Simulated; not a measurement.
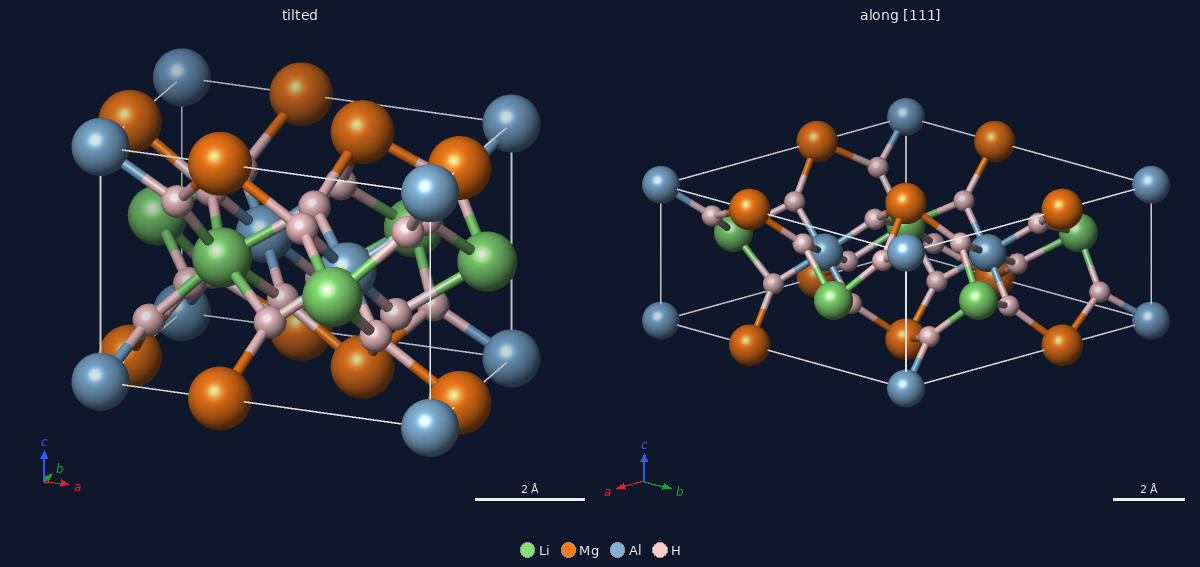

View slightly off an axis and along [111], drawn as a ball-and-stick model. Atoms at the boundary of the conventional unit cell (the box) are drawn once for each face, edge or corner they touch. Cell: a = 8.000 Å, b = 8.000 Å, c = 4.374 Å, α = 90.00°, β = 90.00°, γ = 120.00°.

Its composition is LiMgAlH₆. The symmetry is that of P321 (No. 150), on a primitive hexagonal lattice. The cell has 27 atoms, namely 3 Li, 3 Mg, 3 Al, 18 H. Each Li atom is coordinated by six H in a distorted octahedral arrangement at about 1.9 to 2.0 Å. Around each Mg lie six H in a distorted octahedral arrangement at about 1.9 to 2.0 Å. Al bonds to six H in an octahedral arrangement at about 1.7 Å. The coordination shell of H holds one Li, one Mg and one Al (about 1.9 to 2.0 Å to Li, 1.9 to 2.0 Å to Mg, 1.7 Å to Al). The bonds build a three-dimensional framework.

Origin of the cell: a structure listed in the Materials Project. The atoms were relaxed in a fixed cell with DFT, PBE, plane-wave PAW, scalar-relativistic.

Timing: a run of the calculation behind this (27 atoms in its input) took 60 s (wall time) on one thread of Arm Neoverse V1. Launch command: `dft run input.yaml --threads 1 --pin off --max-ram 2560MiB --backend cpu --events-out ev --progress --plain --runs-dir out`. The host was shared, so the time is rough. The program was a development build.
